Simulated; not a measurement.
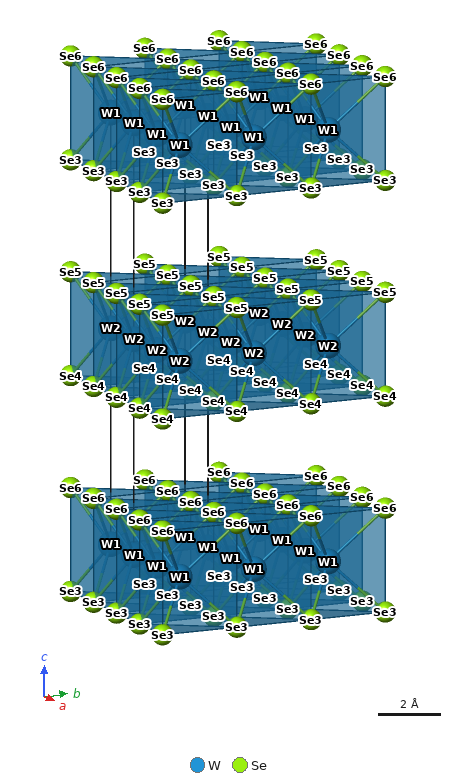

Figure 1. The input geometry of run A (polyhedral view of the reduced cell, repeated 3 × 2 × 1, seen slightly off an axis; polyhedra are completed across the faces of the cell; atoms are numbered from 1 in the order of the input). An atom can appear more than once, as a periodic image.

# Two runs on WSe$_{2}$

System: WSe$_{2}$ (P-6m2, 6 atoms in the cell).
Method of run A: DFT PBE+D3(BJ), scalar-relativistic, plane waves, PAW, PAW set soft_1, no spin polarisation.

The structure derives from a Materials Project entry. Text and figures count atoms from 1; the logs count them from 0 in places.

Input, run A:
```yaml
crystal:
  lattice:
    - [-3.2789854852, 0.0, 0.0]
    - [-1.6394927426, -2.8396847288, 0.0]
    - [0.0, 0.0, 14.0112373504]
  atoms:
    - { symbol: W, position: [0.0, 0.0, 0.0] }
    - { symbol: W, position: [0.0, 0.0, 0.5] }
    - { symbol: Se, position: [0.3333333333, 0.3333333333, 0.1202764262] }
    - { symbol: Se, position: [0.3333333333, 0.3333333333, 0.6202764262] }
    - { symbol: Se, position: [0.3333333333, 0.3333333333, 0.3797235738] }
    - { symbol: Se, position: [0.3333333333, 0.3333333333, 0.8797235738] }
basis:
  ecutwfc: 420
kpoints:
  mp_grid: { grid: [9, 9, 2] }
hamiltonian:
  xc: pbe
  pseudopotentials: { kind: paw, paw: { folder: soft_1 } }
  dispersion: d3bj
scf:
  occupations: { method: gaussian, width: 0.05 }
output:
  forces: true
  stress: true
  eigenvalues: true
  write_density: true
  write_potential: true
  elf: true
  volumetric_format: npy
```

Launched with:
```bash
dft run input.yaml --threads 2 --pin off --max-ram 4096MiB --backend cpu --events-out ev --progress --plain --runs-dir out
```

Hardware: 2 threads of Arm Neoverse N1, 98 GiB of memory available, shared host.

Output, shortened to warnings, some set-up lines, iterations and results (run A):
```
Basis set: ecut = 420 eV, 2627 PW (Γ), exchange–correlation on 48×48×192 points (8 copies of the dense FFT grid, shifted against one another)
Symmetry: 24 space group operations
k-points: 24 of 162 (time reversal used)
Initial density: superposition of atomic densities (chi_scale 0.1, normalization cell, long waves kept (reshape's long-wave potential 0.05 eV rms))
[...]
SCF iter   1: F=—  HF=-42655.120020 eV  |F-HF|=—  |Δ(HF+E_count)|=         —  Δρ=3.49e-2  dr2=6.01e0  ethr=3.10e-3  ⟨swp⟩=6.9  Hψ=4959  notcnv=0  defer=3
SCF iter   2: F=—  HF=-42654.259561 eV  |F-HF|=—  |Δ(HF+E_count)|=   8.60e-1  Δρ=2.21e-2  dr2=8.78e-1  ethr=3.10e-3  ⟨swp⟩=2.6  Hψ=1905  notcnv=0  defer=58
SCF iter   3: F=—  HF=-42654.064898 eV  |F-HF|=—  |Δ(HF+E_count)|=   1.95e-1  Δρ=8.78e-3  dr2=3.11e-1  ethr=9.54e-4  ⟨swp⟩=2.0  Hψ=1807  notcnv=0  defer=58
SCF iter   4: F=—  HF=-42654.011028 eV  |F-HF|=—  |Δ(HF+E_count)|=   5.39e-2  Δρ=2.53e-3  dr2=1.41e-2  ethr=3.38e-4  ⟨swp⟩=2.3  Hψ=1811  notcnv=0  defer=58
SCF iter   5: F=—  HF=-42654.013766 eV  |F-HF|=—  |Δ(HF+E_count)|=   2.74e-3  Δρ=1.11e-3  dr2=3.38e-3  ethr=1.54e-5  ⟨swp⟩=2.0  Hψ=2645  notcnv=0  defer=58
SCF iter   6: F=—  HF=-42654.015916 eV  |F-HF|=—  |Δ(HF+E_count)|=   2.15e-3  Δρ=4.94e-4  dr2=4.00e-4  ethr=3.67e-6  ⟨swp⟩=2.0  Hψ=2353  notcnv=0  defer=58
SCF iter   7: F=—  HF=-42654.016768 eV  |F-HF|=—  |Δ(HF+E_count)|=   8.52e-4  Δρ=1.18e-4  dr2=1.65e-5  ethr=4.35e-7  ⟨swp⟩=2.2  Hψ=1732  notcnv=0  defer=58
SCF iter   8: F=—  HF=-42654.016806 eV  |F-HF|=—  |Δ(HF+E_count)|=   3.77e-5  Δρ=3.52e-5  dr2=1.69e-6  ethr=1.79e-8  ⟨swp⟩=2.2  Hψ=2374  notcnv=0  defer=58
SCF iter   9: F=—  HF=-42654.016812 eV  |F-HF|=—  |Δ(HF+E_count)|=   6.31e-6  Δρ=1.04e-5  dr2=1.23e-7  ethr=1.84e-9  ⟨swp⟩=2.6  Hψ=1782  notcnv=0  defer=58
SCF iter  10: F=-42654.016813 eV  HF=-42654.016813 eV  |F-HF|=4.85e-9  |Δ(HF+E_count)|=   9.93e-8  Δρ=1.81e-6  dr2=3.64e-9  ethr=1.09e-10  ⟨swp⟩=15.6  Hψ=9233  notcnv=0
SCF 1 converged in 10 iterations: F = -42654.016813 eV  dr2 = 3.64e-9
SCF converged after 10 iterations
Free energy (F): -42654.016813 eV
Harris-Foulkes:  -42654.016813 eV  (|F-HF|=4.85e-9)
Internal energy: -42654.016813 eV  (E = F + TS)
E sigma→0 (E₀):  -42654.016813 eV
Fermi energy:    11.843924 eV
--- Per-component energies (eV) ---
  E_band       = -1823.715180
  E_kinetic    = 1289.819561
  E_local      = -13716.530917  (includes V_loc(G=0)·N_el)
  E_nonlocal   = -1467.690287
  E_hartree    = 6986.474916
  E_xc         = -877.771202
  E_vxc        = -827.010920  (∫ρ·V_xc dr)
  E_paw        = -25674.953374  (= ΣΔE_a)
  E_vpaw       = -1075.251863  (= ΣTr[D̂ρ^β])
  E_aug_tail   = -0.001217  (compensation charges beyond the density's cutoff)
  E_ewald      = -9190.771788
  E_disp       = -2.592504  (pairwise vdW)
  E_smearing   = -0.000000  (= −TS)
  E_closure    = -0.000000  (closes the sum)
  Σ components = -42654.016813   (vs F -42654.016813, Δ=0.00e0)
--- Forces (eV/Å), atoms counted from 1 ---
  atom   1  W      0.00000000     0.00000000     0.00000000
  atom   2  W     -0.00000000     0.00000000     0.00000000
  atom   3  Se    -0.00000000    -0.00000000    -0.00012073
  atom   4  Se    -0.00000000    -0.00000000    -0.00012073
  atom   5  Se    -0.00000000    -0.00000000     0.00012073
  atom   6  Se     0.00000000    -0.00000000     0.00012073
  max |Σ_I F_I| component: 2.17e-16 eV/Å
--- Stress (GPa, compression-positive) ---
       -0.000048       0.000000       0.000000
        0.000000      -0.000048       0.000000
        0.000000       0.000000      -0.004211
  P = ⅓ Tr σ = -0.0014 GPa (-0.014 kbar)
```

For run B the input was changed thus:
```diff
-basis:
-  ecutwfc: 420
-  mp_grid: { grid: [9, 9, 2] }
+  mp_grid: { grid: [11, 11, 2] }
+  mixing: { algorithm: anderson, beta: 0.05 }
-  write_density: true
-  write_potential: true
-  elf: true
-  volumetric_format: npy
```

How does run B compare with run A?

The free energy of run B is 0.05 meV per atom lower, the joint effect of these numerical settings. The gap on the mesh goes from 1.34 to 1.25 eV. The SCF takes 19 iterations against 10. The irreducible k-points go from 24 to 32. On the same kind of shared host run B took about 1.6 times as long.

Output, shortened to warnings, some set-up lines, iterations and results (run B):
```
Basis set: ecut = 420 eV, 2627 PW (Γ), exchange–correlation on 48×48×192 points (8 copies of the dense FFT grid, shifted against one another)
Symmetry: 24 space group operations
k-points: 32 of 242 (time reversal used)
Initial density: superposition of atomic densities (chi_scale 0.1, normalization cell, long waves kept (reshape's long-wave potential 0.05 eV rms))
[...]
SCF iter   1: F=—  HF=-42655.120443 eV  |F-HF|=—  |Δ(HF+E_count)|=         —  Δρ=3.49e-2  dr2=6.01e0  ethr=3.10e-3  ⟨swp⟩=7.0  Hψ=6656  notcnv=0
SCF iter   2: F=—  HF=-42654.979602 eV  |F-HF|=—  |Δ(HF+E_count)|=   1.41e-1  Δρ=3.30e-2  dr2=5.17e0  ethr=3.10e-3  ⟨swp⟩=1.0  Hψ=2080  notcnv=0  defer=2  κ⁻¹=1.0e0(r=1)
SCF iter   3: F=—  HF=-42654.207858 eV  |F-HF|=—  |Δ(HF+E_count)|=   7.72e-1  Δρ=2.09e-2  dr2=6.99e-1  ethr=3.10e-3  ⟨swp⟩=2.8  Hψ=2505  notcnv=0  κ⁻¹=8.2e-6(r=2)
SCF iter   4: F=—  HF=-42654.136417 eV  |F-HF|=—  |Δ(HF+E_count)|=   7.14e-2  Δρ=1.46e-2  dr2=5.12e-1  ethr=7.60e-4  ⟨swp⟩=2.0  Hψ=2277  notcnv=0  defer=62  κ⁻¹=1.3e-6(r=3)
SCF iter   5: F=—  HF=-42654.042382 eV  |F-HF|=—  |Δ(HF+E_count)|=   9.40e-2  Δρ=7.97e-3  dr2=1.23e-1  ethr=5.56e-4  ⟨swp⟩=3.0  Hψ=2908  notcnv=0  defer=30  κ⁻¹=4.6e-7(r=4)
[... 10 lines ...]
SCF iter  16: F=—  HF=-42654.017105 eV  |F-HF|=—  |Δ(HF+E_count)|=   2.97e-6  Δρ=4.21e-5  dr2=1.92e-6  ethr=2.30e-9  ⟨swp⟩=2.7  Hψ=3214  notcnv=0  defer=38  κ⁻¹=1.4e-7(r=7)
SCF iter  17: F=—  HF=-42654.017104 eV  |F-HF|=—  |Δ(HF+E_count)|=   7.41e-7  Δρ=1.25e-5  dr2=2.15e-7  ethr=2.09e-9  ⟨swp⟩=2.0  Hψ=2993  notcnv=0  defer=38  κ⁻¹=1.5e-8(r=7)
SCF iter  18: F=—  HF=-42654.017104 eV  |F-HF|=—  |Δ(HF+E_count)|=   1.22e-7  Δρ=1.03e-5  dr2=9.04e-8  ethr=1.09e-10  ⟨swp⟩=8.5  Hψ=7278  notcnv=0  κ⁻¹=2.5e-7(r=7)
SCF iter  19: F=-42654.017104 eV  HF=-42654.017104 eV  |F-HF|=1.06e-7  |Δ(HF+E_count)|=   7.75e-8  Δρ=7.93e-6  dr2=4.21e-8  ethr=9.83e-11  ⟨swp⟩=5.1  Hψ=6716  notcnv=0
SCF 1 converged in 19 iterations: F = -42654.017104 eV  dr2 = 4.21e-8
SCF converged after 19 iterations
Stability not checked: this state was not tested for a lower state beside it, because the mixer in use, unlike msr1, does not test its closes by its own steps (another_mixer; see scf.mixing.algorithm and scf.lower_state_search)
Free energy (F): -42654.017104 eV
Harris-Foulkes:  -42654.017104 eV  (|F-HF|=1.06e-7)
Internal energy: -42654.017104 eV  (E = F + TS)
E sigma→0 (E₀):  -42654.017104 eV
Fermi energy:    11.800334 eV
--- Per-component energies (eV) ---
  E_band       = -1823.706300
  E_kinetic    = 1289.817924
  E_local      = -13716.526870  (includes V_loc(G=0)·N_el)
  E_nonlocal   = -1467.686862
  E_hartree    = 6986.471920
  E_xc         = -877.771130
  E_vxc        = -827.010837  (∫ρ·V_xc dr)
  E_paw        = -25674.956577  (= ΣΔE_a)
  E_vpaw       = -1075.240530  (= ΣTr[D̂ρ^β])
  E_aug_tail   = -0.001217  (compensation charges beyond the density's cutoff)
  E_ewald      = -9190.771788
  E_disp       = -2.592504  (pairwise vdW)
  E_smearing   = -0.000000  (= −TS)
  E_closure    = 0.000000  (closes the sum)
  Σ components = -42654.017104   (vs F -42654.017104, Δ=0.00e0)
--- Forces (eV/Å), atoms counted from 1 ---
  atom   1  W      0.00000000     0.00000000     0.00000000
  atom   2  W     -0.00000000     0.00000000     0.00000000
  atom   3  Se    -0.00000000    -0.00000000    -0.00040843
  atom   4  Se    -0.00000000    -0.00000000    -0.00040843
  atom   5  Se    -0.00000000    -0.00000000     0.00040843
  atom   6  Se    -0.00000000    -0.00000000     0.00040843
  max |Σ_I F_I| component: 2.57e-16 eV/Å
--- Stress (GPa, compression-positive) ---
        0.000660      -0.000000       0.000000
        0.000000       0.000660       0.000000
        0.000000       0.000000      -0.007303
  P = ⅓ Tr σ = -0.0020 GPa (-0.020 kbar)
```

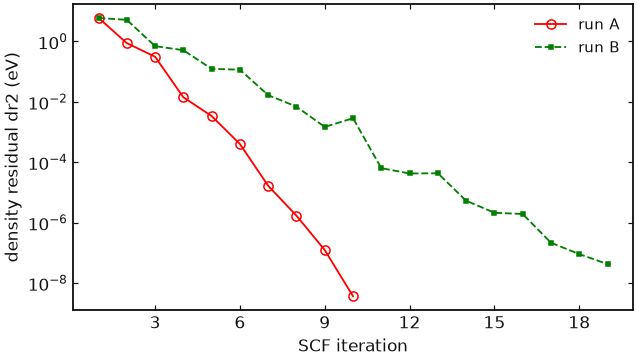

Figure 2. Convergence of the two runs: density residual dr2 against the SCF iteration. Run A takes 10 iterations in all, and run B takes 19.

The two runs side by side:

| quantity | run A | run B |
| --- | --- | --- |
| outcome | converged | converged |
| free energy per atom (eV) | −7109.0028 | −7109.0029 |
| gap on the mesh (eV) | 1.34 | 1.25 |
| pressure (GPa) | 0.00 | 0.00 |
| largest force (eV/Å) | 0.000 | 0.000 |
| SCF iterations | 10 | 19 |
| irreducible k-points | 24 | 32 |
| plane waves at Γ | 2627 | 2627 |
| wall time (shared host) | 21 s | 35 s |

For both runs: Spin–orbit coupling is left out, which matters for W.
